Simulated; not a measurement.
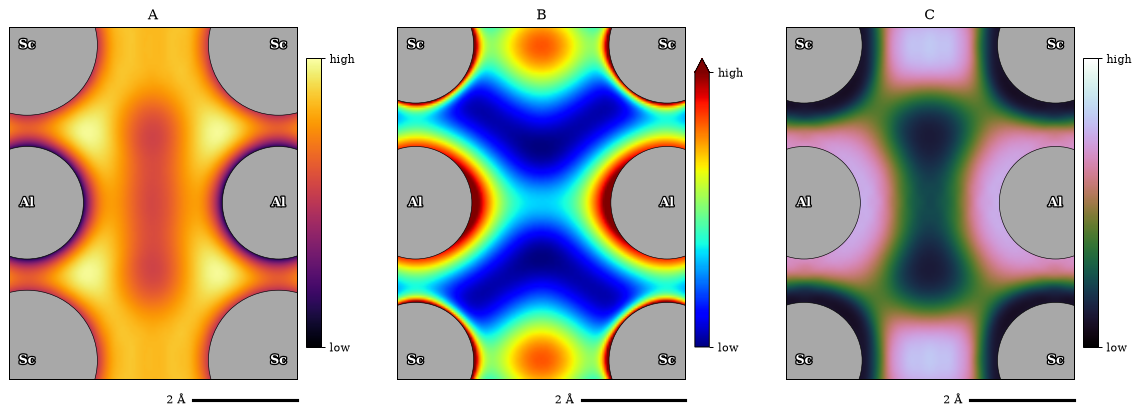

Sc$_{2}$Al: 3 fields on the (100) plane of the conventional cell, with unlabelled colour scales. Grey discs cover the atomic cores.

Space group P6₃/mmc; a cell that goes back to a database of computed crystals (as listed there, or changed since), not necessarily the ambient phase.

Theory: DFT PBEsol, scalar-relativistic, plane waves, PAW.

The panels show electron localisation function, electrostatic potential energy of an electron and valence pseudo-density in some order. Assign them.

Panel A: electrostatic potential energy of an electron (low next to the atoms, rising into the space between them). Panel B: valence pseudo-density. Panel C: electron localisation function. From the grid: Sc–Al (3.04 Å): ρ at the midpoint is about 0.15 e/Å³; the ELF peaks at about 0.65 in the valence shell of Al, 1.1 Å from its nucleus, and is about 0.40 at the midpoint.

A run of the PBEsol cell relaxation behind this (6 atoms in its input) took 85 s on one thread of Intel Xeon Platinum 8259CL (Skylake/Cascade Lake), with a peak memory of 0.6 GiB. The host was shared with other jobs. The program was a development build.
